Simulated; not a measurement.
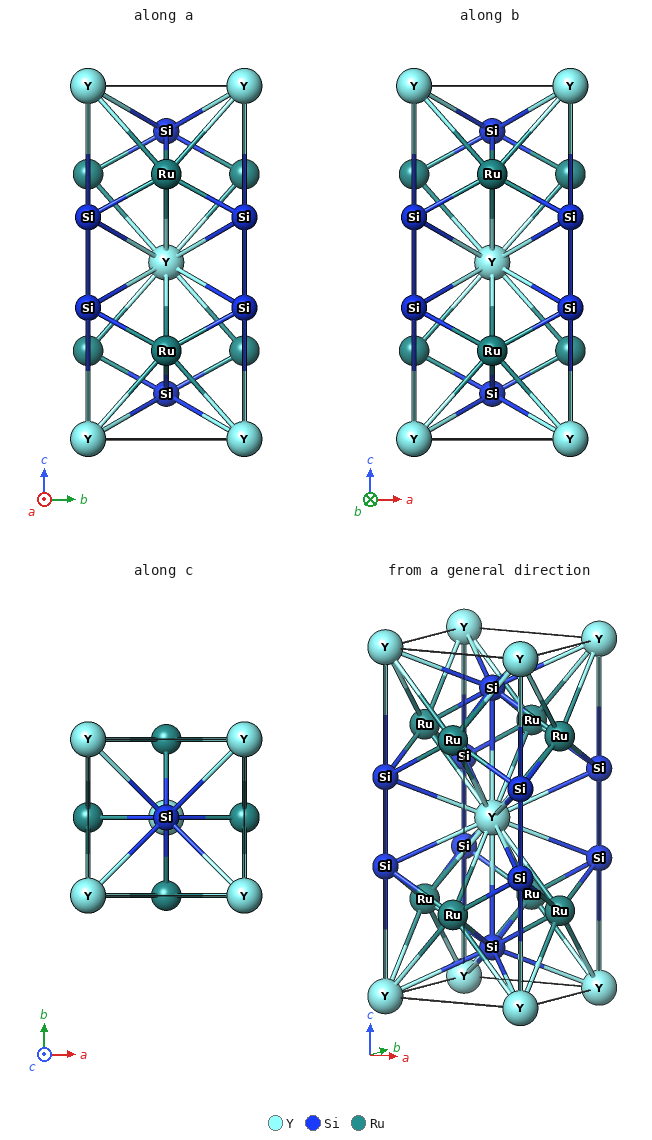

Structure drawing (ball-and-stick), viewed along the a axis, along the b axis, along the c axis and from a general direction. The conventional unit cell is outlined; an atom on or near a face, edge or corner is repeated at each equivalent position.

Cell parameters: a = 4.022 Å, b = 4.022 Å, c = 9.086 Å, α = 90.00°, β = 90.00°, γ = 90.00°.

Work out the formula from the picture.

YSi₂Ru₂. The cell holds 2 Y, 4 Si, 4 Ru, counting shared atoms by their share.

What lattice type does the structure have?

Body-centred tetragonal.

Which textbook structure type do you recognise?

ThCr₂Si₂ type.

What is Y bonded to?

Each Y has ten Si and eight Ru (about 3.1 to 3.4 Å to Si, 3.0 Å to Ru). Some metal-metal contacts may not be counted.

Does the bonding give isolated units, chains, sheets or a framework?

The bonds build a three-dimensional framework.

It derives from a structure as deposited in the Crystallography Open Database. It was relaxed with DFT r2SCAN, scalar-relativistic, plane waves, PAW under a constraint or pressure on the cell, so some stress remains.

At this level of theory the run's own cell isn't at rest (compressed, at 25 GPa), so its distances can differ from those at equilibrium, the more so the softer the solid.

Cost: the run behind this (5 atoms in its input) needed 5.6 min (wall time) on one thread of Arm Neoverse V1, with a peak memory of 0.94 GiB. Launch command: `dft run input.yaml --threads 1 --pin off --max-ram 2560MiB --backend cpu --events-out ev --progress --plain --runs-dir out`. The host was shared, so the time is rough. The program was a development build.
